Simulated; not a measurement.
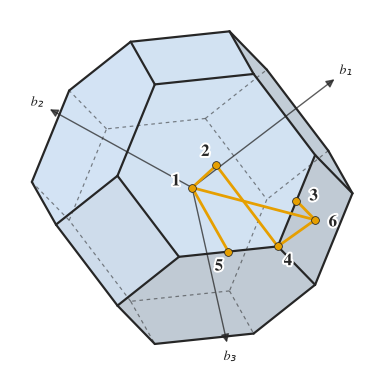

Crystal: Si, coordinates from a relaxation with DFT PBE, scalar-relativistic, plane waves, PAW. The first Brillouin zone of a face-centred cubic lattice (cF; extended symbol cF2) is drawn with its special points numbered. The drawing is computed from the coordinates (standard cell, symmetry found to 0.002 Å).

a = 5.470 Å, b = 5.470 Å, c = 5.470 Å, α = 90.00°, β = 90.00°, γ = 90.00°.

Labels and path follow the convention of Hinuma et al. (2017), as computed by seekpath; the arrows show the directions of the reciprocal primitive vectors b₁, b₂, b₃, in which coordinates are given.

**Which special point is each number?**

```
no.  label      coordinates
  1      Γ        (0, 0, 0)
  2      L  (1/2, 1/2, 1/2)
  3      U  (5/8, 1/4, 5/8)
  4      W  (1/2, 1/4, 3/4)
  5      K  (3/8, 3/8, 3/4)
  6      X    (1/2, 0, 1/2)
```

Timing: a run of the PBE cell relaxation behind this (2 atoms in its input) took 8.6 s of wall time on one thread of Arm Neoverse N1. The host was shared, and the program was a development build.
